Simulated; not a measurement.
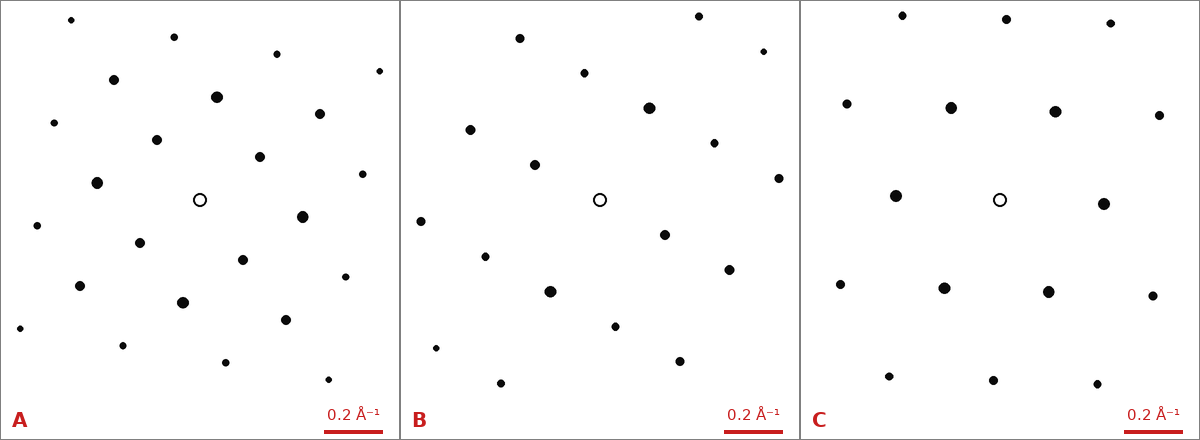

Kinematic zone-axis patterns, calculated for 300 keV electrons with B = 0.5 Å².

All three come from PrMg, space group Pm-3m (No. 221), a = 3.877 Å. Structure: the input geometry of an electronic-structure calculation (not necessarily at equilibrium).

> Assign the zone axes [001], [110], [111] to A, B and C.

A is [001]: square net of 1 0 0 at d = 3.88 Å and 0 1 0 at d = 3.88 Å, at 90.0°. B is [110]: rectangular net of 0 0 1 at d = 3.88 Å and 1 -1 0 at d = 2.74 Å, at 90.0°. C is [111]: hexagonal net of -1 1 0 at d = 2.74 Å and -1 0 1 at d = 2.74 Å, at 60.0°.

The calculation behind this (4 atoms in its input) took 36 s (wall time) on 2 threads (processor not recorded). The program was a development build.
